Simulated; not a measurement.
C8O: geometry relaxation (part 1 of 3)

The run: geometry relaxation of C8O (slab, 9 atoms in the cell). Method and program: DFT PBE+D3(BJ), scalar-relativistic, plane waves, PAW, no spin polarisation.

The structure derives from a Materials Project entry. The input holds or restrains some coordinates. It belongs to a series of runs on one base structure; here: O put at a hollow C-C site.

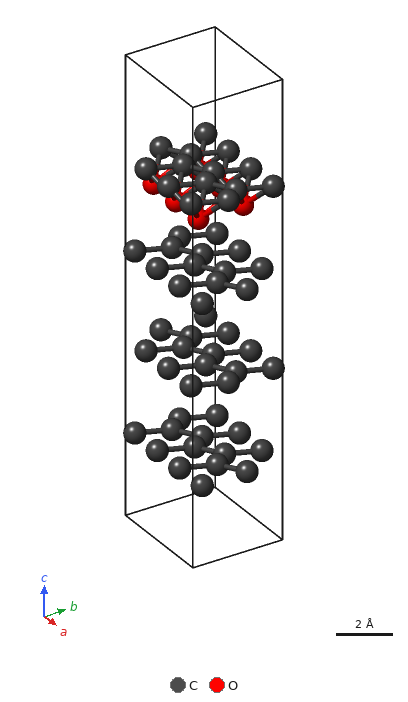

The structure as given in the input (ball-and-stick view of the 3 × 2 repeat of the cell, with the vacuum cut short, seen slightly off an axis). An atom can appear more than once, as a periodic image.

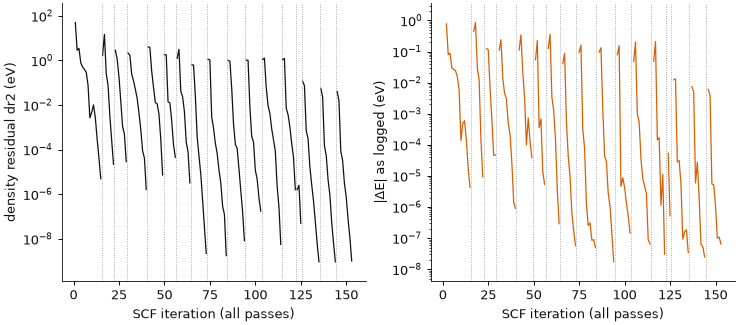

Convergence of the self-consistent field: density residual dr2 and size of the energy change against the SCF iteration. The dotted lines part the SCF passes of the relaxation: geometry steps, rejected trials and re-solves on a re-selected basis. The 17 passes take 3 to 15 iterations each, 153 in all.

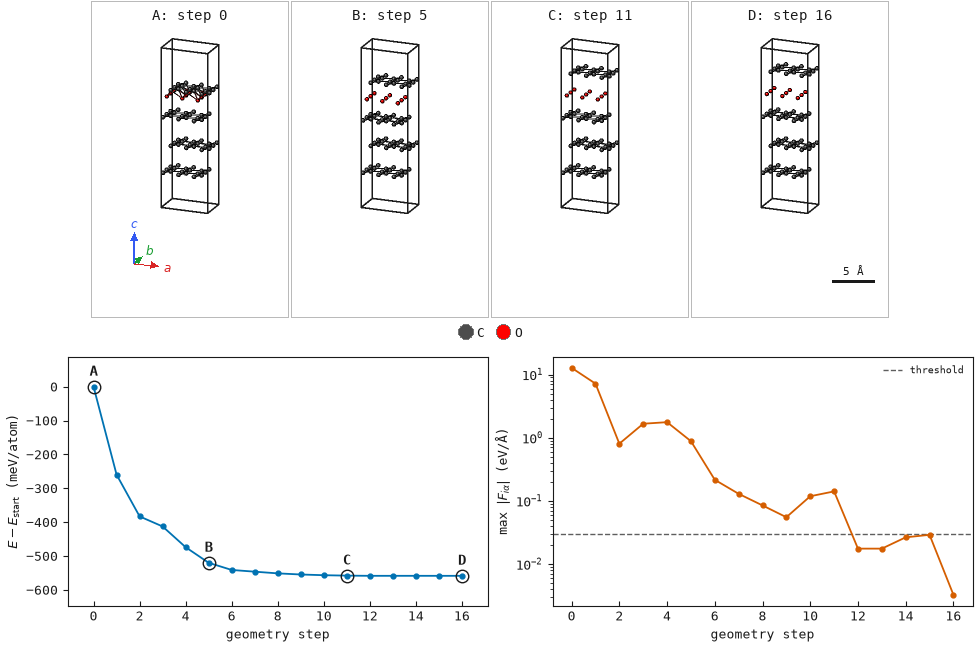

Frames of the restrained relaxation (ball-and-stick view of the 3 × 3 repeat of the cell, with the vacuum cut short, seen slightly off an axis) above the curves, on which the letters mark them (the first geometry is step 0 here and step 1 in the log).

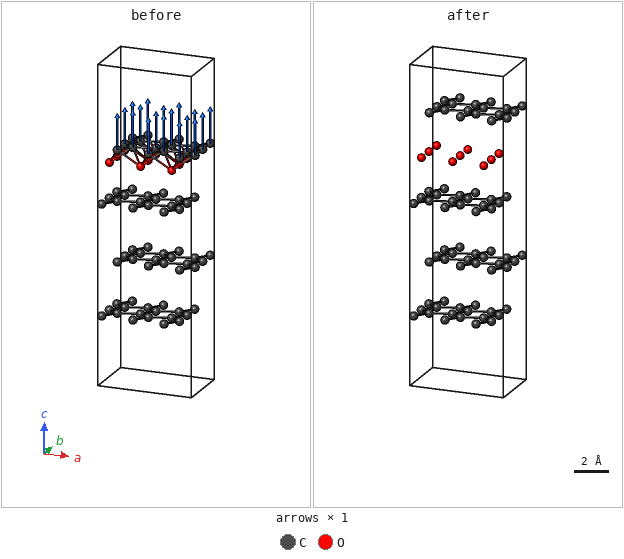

Before (left) and after (right) the restrained relaxation, at one scale (ball-and-stick view of the 3 × 3 repeat of the cell, with the vacuum cut short, seen slightly off an axis). The blue arrows give the displacements, at true length. Over 16 geometry steps the energy falls by 558 meV per atom. Largest force component left free by the constraints: 13 eV/Å at the start, 0.0033 eV/Å at the end. The largest moves, 2.27 Å, are those of C7 and C8. By element the largest moves are C 2.27 Å, O 0.30 Å. The cell stays as it was. Among the contacts that change: C7–O9 1.717 → 3.257 Å. (Atoms are counted from 1 in the order of the input.)

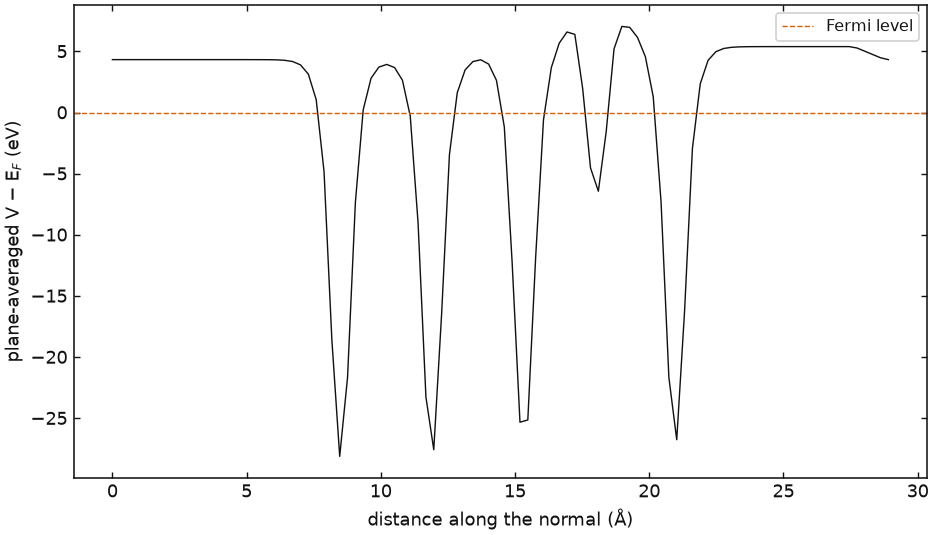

Plane average of the electrostatic potential energy of an electron across the cell, from the Fermi level. The vacuum level lies 5.39 eV above the Fermi level on the upper side and 4.33 eV on the lower.

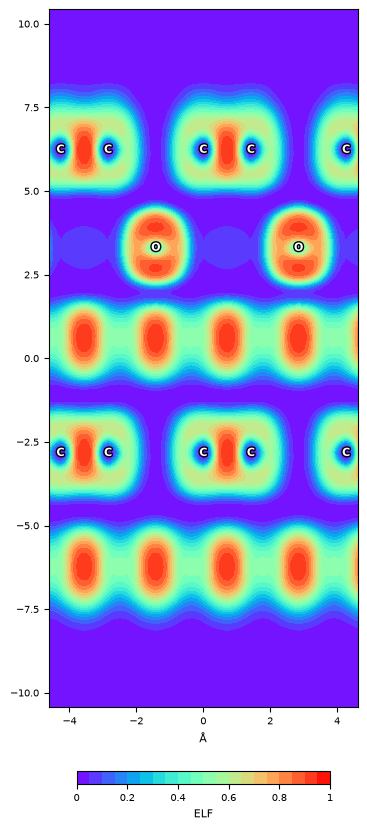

Electron localisation function on the (110) plane of the calculation cell, a cut from vacuum to vacuum. The section cuts through C and O sites. C–C (1.42 Å): the ELF peaks at about 0.95 between the atoms, which marks localised, shared-pair bonding. In a PAW calculation such maps are meaningful between the atoms, not at the nuclei.

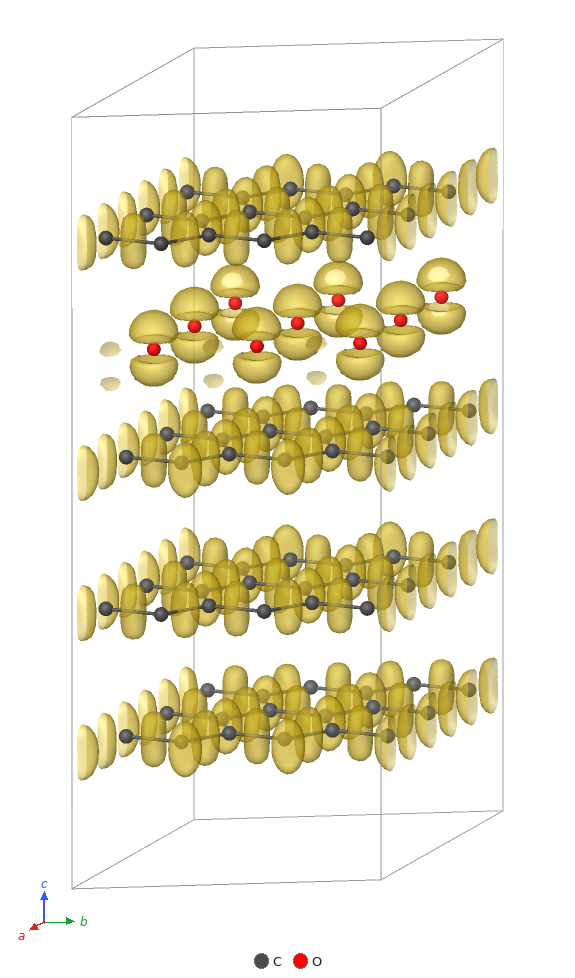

Isosurface of the ELF at 0.8 (yellow), seen slightly off an axis. Core shells and regions of very low density are left out. Sticks mark near contacts.

The input that produced these results follows, with the program's output.

### Input file
```yaml
crystal:
  lattice:
    - [2.4655379958, 0.0, 0.0]
    - [-1.2327689979, 2.1341461202, 0.0]
    - [0.0, 0.0, 29.1985170553]
  atoms:
    - { symbol: C, position: [0.0833101793, 0.1666203587, 0.2911106747] }
    - { symbol: C, position: [0.4166898206, 0.8333796413, 0.2911106747] }
    - { symbol: C, position: [0.5833101794, 0.1666203587, 0.4075389574] }
    - { symbol: C, position: [0.9166898206, 0.8333796413, 0.4075389574] }
    - { symbol: C, position: [0.0833101793, 0.1666203587, 0.5239644132] }
    - { symbol: C, position: [0.4166898206, 0.8333796413, 0.5239644132] }
    - { symbol: C, position: [0.5833101794, 0.1666203587, 0.640392696] }
    - { symbol: C, position: [0.9166898206, 0.8333796413, 0.640392696] }
    - { symbol: O, position: [0.25, 0.5, 0.6075143139] }
basis:
  ecutwfc: 420
kpoints:
  mp_grid: { grid: [12, 12, 1] }
hamiltonian:
  xc: pbe
  dispersion: d3bj
scf:
  occupations: { method: gaussian, width: 0.1 }
output:
  forces: true
  eigenvalues: true
  write_density: true
  write_potential: true
  elf: true
  volumetric_format: npy
relax:
  adjacent_minimum: "off"
  f_tol: 0.03
  max_steps: 70
  constraints: [{ sites: [0, 1, 2, 3] }]
efield:
  axis: 3
  dipole_correction: true
  ramp_width: 0.04
```

Run as:
```bash
dft run input.yaml --threads 2 --pin off --max-ram 5120MiB --backend cpu --events-out ev --progress --plain --runs-dir out
```

### Log
```
Engine: dft, x86_64-unknown-linux-gnu
Pseudopotentials: kind: paw
Pseudopotential: C, paw, valence charge 4, recommended cutoff 420 eV (normal), C.paw
Pseudopotential: O, paw, valence charge 6, recommended cutoff 420 eV (normal), O.paw
Functional definition: PBE
  parameter kappa = 0.804
  parameter beta = 0.06672455060314922
  exchange = pbe_x(kappa = kappa, mu = beta*pi^2/3)
  correlation = pbe_c(beta = beta)
Crystal: 9 atoms, lattice volume = 153.637 Å³
Basis set: ecut = 420 eV, 2887 PW (Γ), exchange–correlation on 36×36×400 points (8 copies of the dense FFT grid, shifted against one another)
Bands: 28, of which v1, the nominal top of the filled ones, is band 19 counted from 1 (18 counted from 0)
Symmetry: 4 space group operations
Space group: Cmm2 (ITA 35), of the structure as read, at distance tolerance 5.4e-5 Å
k-points: 43 of 144
Non-local potential: C, projectors of the file, l = 0: 2, l = 1: 2, l = 2: 1
Non-local potential: O, projectors of the file, l = 0: 2, l = 1: 2, l = 2: 1
PAW form: soft (Blöchl's): semilocal exchange-correlation on the pseudo side does not see the compensation charge
PAW one-centre angular grid: C, 110 points (default); XC on 64 Gauss nodes
PAW one-centre angular grid: O, 110 points (default); XC on 64 Gauss nodes
Initial density: superposition of atomic densities (neutral atoms: chi_scale 0, normalization atom), corrected by the library's trained network
Initial wavefunctions: pseudopotential atomic-orbital guess
Functional: x = pbe(κ = 0.804, μ = 0.2195149727645171), c = pbe(β = 0.06672455060314922)
```

Timing: the PBE+D3(BJ) relaxation behind this (9 atoms in its input) took 3.3 min of wall time on 2 threads of Intel Xeon Platinum 8259CL (Skylake/Cascade Lake), with a peak memory of 0.58 GiB. The host was shared with other jobs. The program was a development build.
